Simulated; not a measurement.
Start from this file.

```
CELL_PARAMETERS angstrom
3.03140 0.00000 0.00000
0.00000 3.03140 0.00000
0.00000 0.00000 3.03140
ATOMIC_POSITIONS crystal
Al 0.00000 0.00000 0.00000
Ru 0.50000 0.50000 0.50000
```

Question: Describe what this structure looks like.

Answer: The formula is AlRu. The lattice is primitive cubic and the space group Pm-3m (No. 221). Prototype: caesium chloride (CsCl, B2) type. The cell has 2 atoms, namely 1 Al, 1 Ru. Each Al atom is coordinated by eight Ru in a cubic arrangement at 2.63 Å. About every Ru there are eight Al in a cubic arrangement at 2.63 Å. Some metal-metal contacts may not be counted. The bonds build a three-dimensional framework.

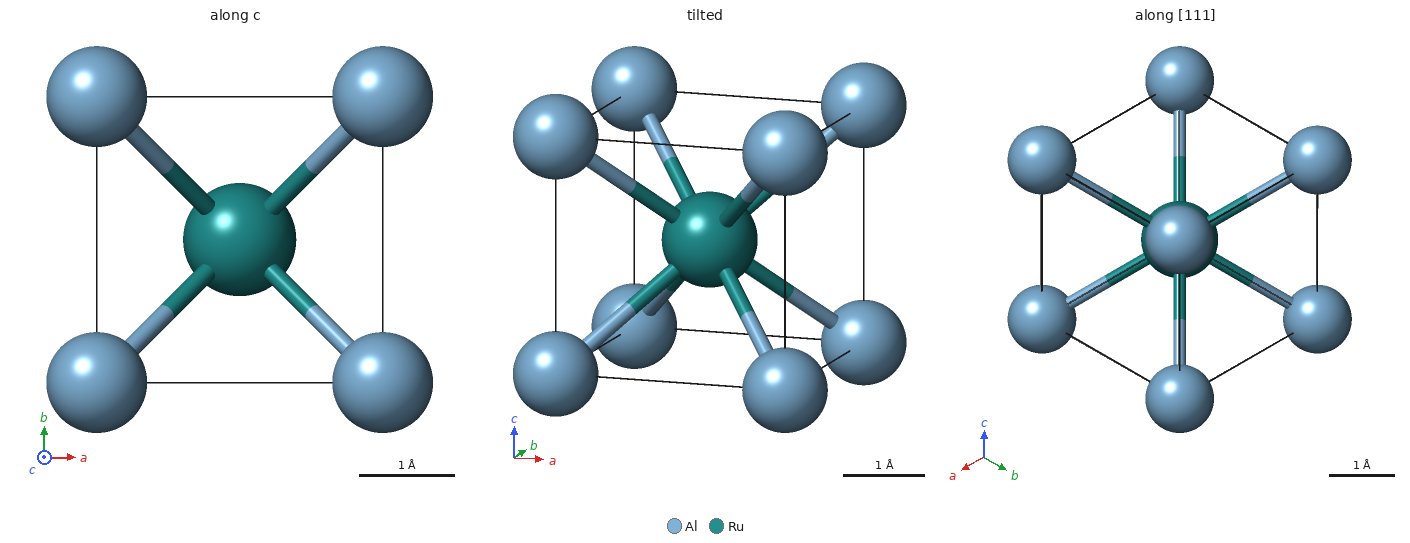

Shown here is a ball-and-stick view of the crystal, taken along the c axis, slightly off an axis and along [111]. Lines trace the edges of the conventional unit cell. Colours: aluminium light blue, ruthenium teal.

Origin of the cell: a structure listed in the Materials Project. Earlier steps of the study may have refined or changed the cell and positions. It was the input of a calculation with the program.

Run time: the LDA single point behind this (2 atoms in its input) needed 2.9 s on one thread (processor not recorded). Command: `dft run input.yaml --threads 1 --pin off --max-ram 1331MiB --backend cpu --events-out ev --progress --plain --runs-dir out`. The program was a development build.
